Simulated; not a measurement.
# NaZn17O18 (cell with a defect): what the fields show

Input file:

```
crystal:
  lattice:
    - [-1.0e-10, -5.680065669, -5.2931776513]
    - [-4.9190811645, 2.8400328345, -5.2931776513]
    - [4.9190811645, 2.8400328344, -5.2931776513]
  atoms:
    - { symbol: Na, position: [0.388688156, 0.0553548227, 0.0553548227], spin: 0.2 }
    - { symbol: Zn, position: [0.0553548227, 0.388688156, 0.0553548227] }
    - { symbol: Zn, position: [0.388688156, 0.7220214894, 0.388688156] }
    - { symbol: Zn, position: [0.388688156, 0.388688156, 0.7220214894] }
    - { symbol: Zn, position: [0.0553548227, 0.0553548227, 0.388688156] }
    - { symbol: Zn, position: [0.7220214894, 0.7220214894, 0.0553548227] }
    - { symbol: Zn, position: [0.7220214894, 0.388688156, 0.388688156] }
    - { symbol: Zn, position: [0.0553548227, 0.7220214894, 0.7220214894] }
    - { symbol: Zn, position: [0.7220214894, 0.0553548227, 0.7220214894] }
    - { symbol: Zn, position: [0.4442437116, 0.4442437116, 0.1109103782] }
    - { symbol: Zn, position: [0.1109103782, 0.7775770449, 0.1109103782] }
    - { symbol: Zn, position: [0.4442437116, 0.1109103782, 0.4442437116] }
    - { symbol: Zn, position: [0.4442437116, 0.7775770449, 0.7775770449] }
    - { symbol: Zn, position: [0.1109103782, 0.4442437116, 0.4442437116] }
    - { symbol: Zn, position: [0.7775770449, 0.1109103782, 0.1109103782] }
    - { symbol: Zn, position: [0.7775770449, 0.7775770449, 0.4442437116] }
    - { symbol: Zn, position: [0.1109103782, 0.1109103782, 0.7775770449] }
    - { symbol: Zn, position: [0.7775770449, 0.4442437116, 0.7775770449] }
    - { symbol: O, position: [0.2623196218, 0.9289862884, 0.9289862884], spin: 0.2 }
    - { symbol: O, position: [0.9289862884, 0.2623196218, 0.9289862884] }
    - { symbol: O, position: [0.2623196218, 0.5956529551, 0.2623196218] }
    - { symbol: O, position: [0.2623196218, 0.2623196218, 0.5956529551] }
    - { symbol: O, position: [0.9289862884, 0.9289862884, 0.2623196218] }
    - { symbol: O, position: [0.5956529551, 0.5956529551, 0.9289862884] }
    - { symbol: O, position: [0.5956529551, 0.2623196218, 0.2623196218] }
    - { symbol: O, position: [0.9289862884, 0.5956529551, 0.5956529551] }
    - { symbol: O, position: [0.5956529551, 0.9289862884, 0.5956529551] }
    - { symbol: O, position: [0.3178751773, 0.3178751773, 0.984541844], spin: 0.2 }
    - { symbol: O, position: [0.984541844, 0.6512085106, 0.984541844] }
    - { symbol: O, position: [0.3178751773, 0.984541844, 0.3178751773], spin: 0.2 }
    - { symbol: O, position: [0.3178751773, 0.6512085106, 0.6512085106] }
    - { symbol: O, position: [0.984541844, 0.3178751773, 0.3178751773] }
    - { symbol: O, position: [0.6512085106, 0.984541844, 0.984541844], spin: 0.2 }
    - { symbol: O, position: [0.6512085106, 0.6512085106, 0.3178751773] }
    - { symbol: O, position: [0.984541844, 0.984541844, 0.6512085106] }
    - { symbol: O, position: [0.6512085106, 0.3178751773, 0.6512085106] }
  host:
    lattice:
      - [3.279387443, 0.0, 0.0]
      - [-1.6396937215, 2.8400328345, 0.0]
      - [0.0, 0.0, 5.2931776513]
    atoms:
      - { symbol: Zn, position: [0.6666666667, 0.3333333333, 0.5006021986] }
      - { symbol: Zn, position: [0.3333333333, 0.6666666667, 0.0006021986] }
      - { symbol: O, position: [0.6666666667, 0.3333333333, 0.8797078014] }
      - { symbol: O, position: [0.3333333333, 0.6666666667, 0.3797078014] }
basis:
  ecutwfc: 420
  xc_grid: 2
kpoints:
  mp_grid: { grid: [2, 2, 2], shift: [0.5, 0.5, 0.5] }
hamiltonian:
  xc: pbe
scf:
  occupations: { method: gaussian, width: 0.02 }
  lower_state_search: "off"
output:
  forces: true
  stress: false
  eigenvalues: true
  populations: true
  charged_corrections:
    defect_position: [0.38868816, 0.05535482, 0.05535482]
    epsilon: [[10.5641, 0.0, 0.0], [0.0, 10.5641, 0.0], [0.0, 0.0, 11.6128]]
  write_density: true
  write_potential: true
  elf: true
  volumetric_format: npy
magnetization:
  spin_polarized: true
relax:
  adjacent_minimum: "off"
  f_tol: 0.03
  max_steps: 40
```

Launched as:

```sh
dft run input.yaml --threads 8 --pin off --max-ram 16384MiB --backend cpu --events-out ev --progress --plain --runs-dir out
```

The fields are those of the run's last geometry, not of the input's.

The program warned that a starting moment wasn't kept; spin-polarised, but the moments vanished.

The calculation used an electronic-structure code, DFT PBE, scalar-relativistic, plane waves, PAW.

The density is the valence pseudo-density of a PAW calculation; it isn't the true density close to the nuclei.

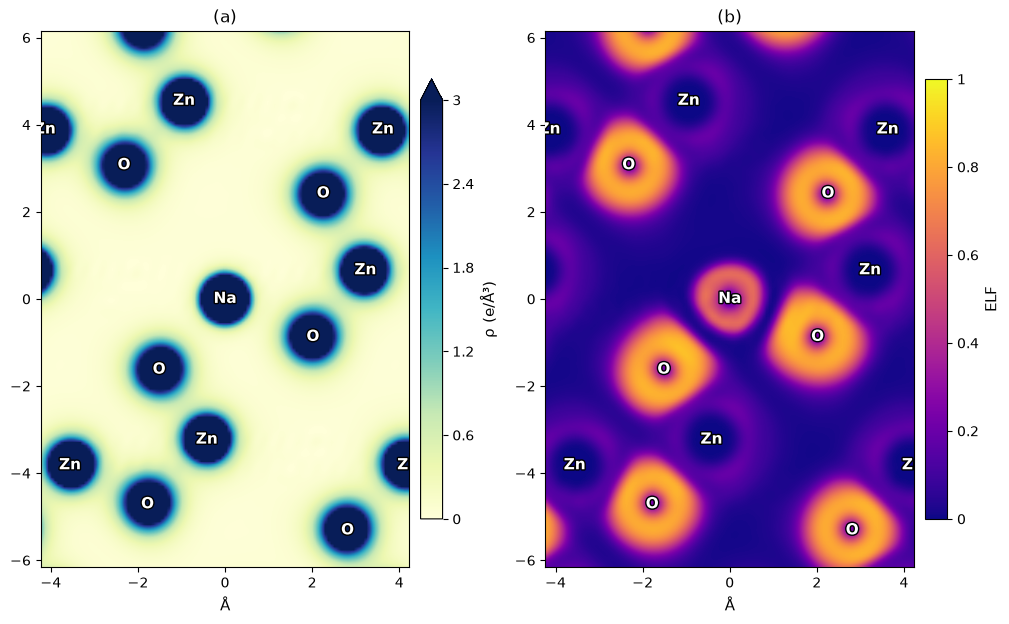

Figure 1. (a) valence pseudo-density; (b) ELF on the (101̄) plane of the calculation cell.

### What does the map show?

- Atoms in the plane: Na, Zn and O.
- Zn–O (1.95 Å): ρ at the midpoint is about 0.66 e/Å³; the ELF peaks at about 0.80 in the valence shell of O, 0.6 Å from its nucleus, and is about 0.25 at the midpoint (no shared electron pair shows on this line).
- Na–O (2.22 Å): ρ at the midpoint is about 0.23 e/Å³; the ELF peaks at about 0.85 in the valence shell of O, 0.6 Å from its nucleus, and is about 0.15 at the midpoint (no localised pair shows between them).
- Zn–O (2.00 Å): the density is about 0.57 e/Å³ at the midpoint; the ELF peaks at about 0.85 in the valence shell of O, 0.6 Å from its nucleus, and is about 0.25 at the midpoint: no localised pair shows between them.
- The density dies away to nearly zero in the voids.
- The features right at Na lie inside the PAW spheres, where the map follows smoothed inner orbitals and isn't to be read closely.

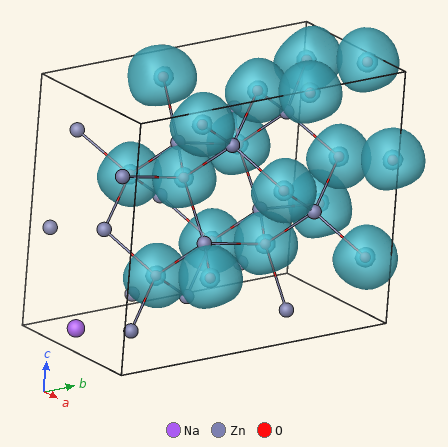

Figure 2. Isosurface of the electron localisation function at 0.6 (cyan), seen slightly off an axis. Core shells and regions of very low density are left out. Sticks mark near contacts.

### Describe the localisation domains.

The surface consists of 18 regions wrapped around O (the valence shell of each), counted in one cell of 36 atoms. Any copies at cell faces, edges or corners count once. Along the contacts the grid gives the following. Zn–O (1.94 Å): the ELF peaks at about 0.80 in the valence shell of O, 0.6 Å from its nucleus, and is about 0.25 at the midpoint; no shared electron pair shows on this line. Na–O (2.20 Å): the ELF peaks at about 0.85 in the valence shell of O, 0.7 Å from its nucleus, and is about 0.15 at the midpoint (no localised pair shows between them).

### Does the calculation make it a metal, or give it a gap?

It has no gap at the Fermi level in this calculation.

Time and hardware: the PBE relaxation behind this (36 atoms in its input) took 92 s (wall time) on 8 threads of Arm Neoverse V1, with a peak memory of 2 GiB. The machine was shared, and the program was a development build.
